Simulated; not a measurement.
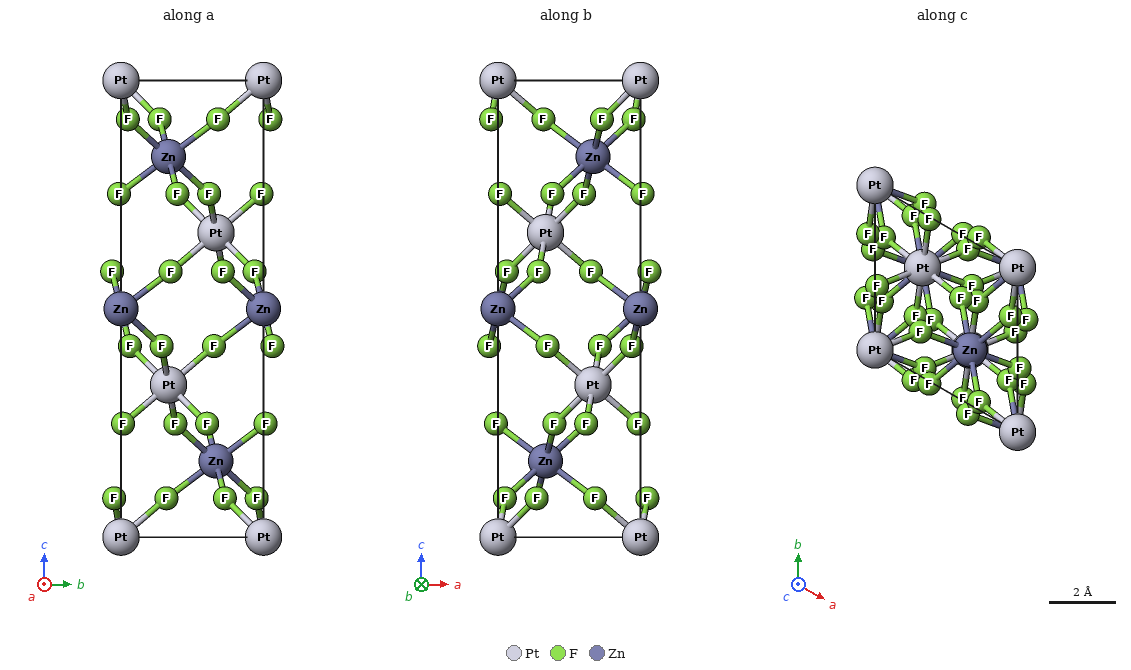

Shown here is a ball-and-stick view of the crystal, taken along the a axis, along the b axis and along the c axis. Thin lines show the conventional unit cell, with boundary atoms drawn in all their periodic places.

A stick is drawn for F–Pt up to 2.42 Å, F–Zn up to 2.33 Å (cut-off distances).

The composition is ZnPtF6.

How many neighbours does Zn have, and of what kind?

Answer. Each Zn has six F in an octahedral arrangement at about 2.0 Å.

Give the coordination environment of F.

Answer. Each F has one Pt and one Zn in a bent arrangement (about 1.9 Å to Pt, 2.0 Å to Zn).

Describe the bonded network.

Answer. The bonds build a three-dimensional framework.

The model is a structure as deposited in the Crystallography Open Database, scaled to 104.0 % of the listed volume; its atoms and cell weren't optimised. A calculation with the program used it as input.

At this level of theory the cell isn't at rest (compressed, at 11 GPa and force components up to 0.8 eV/Å), so its distances can differ from those at equilibrium, the more so the softer the solid.

The run behind this (8 atoms in its input) took 78 s of wall time on one thread (processor not recorded). The program was a development build.
